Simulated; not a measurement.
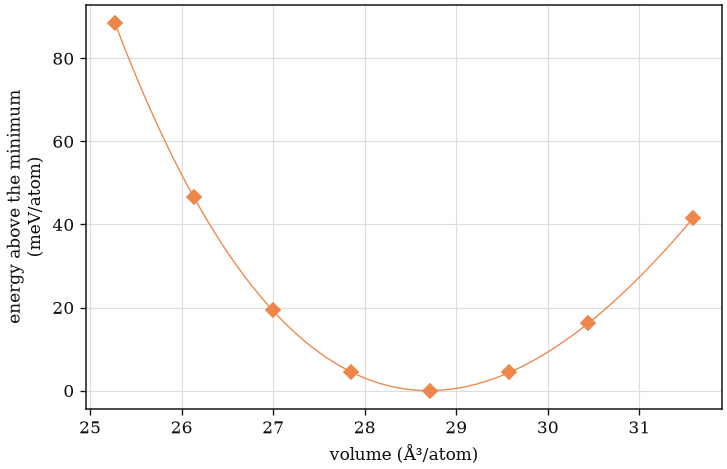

The plot gives the computed energy above the minimum against volume.

Calculation: third-order Birch-Murnaghan fit to density functional energies at scaled volumes of the given relaxed cell, shape and atoms relaxed at each volume (as far as symmetry leaves them free); energies count from the fitted minimum; plane waves with PAW datasets, Γ-centred k mesh. Level: r2SCAN, no spin polarisation.

**For which of these solids was it computed?**
A. YPb₃, Pm-3m (No. 221)
B. MgTl, Pm-3m (No. 221)
C. HgPt, P4/mmm (No. 123)

A, YPb₃: energy above the minimum from 0.0 meV/atom to 88.5 meV/atom, V0 28.7 Å³/atom, B0 54.7 GPa. The others give: MgTl, energy above the minimum from 0.0 meV/atom to 55.0 meV/atom, V0 24.05 Å³/atom, B0 39.1 GPa; HgPt, energy above the minimum from 0.0 meV/atom to 170.7 meV/atom, V0 17.59 Å³/atom, B0 162 GPa.

Time and hardware: 24 of the runs behind this (inputs of 2 to 4 atoms) needed 7.9 s to 6.1 min of wall time each (median 42 s), on one thread of Arm Neoverse V1 or Intel Xeon at 2.5 GHz (Skylake/Cascade Lake). The hosts were shared, and the program was a development build.
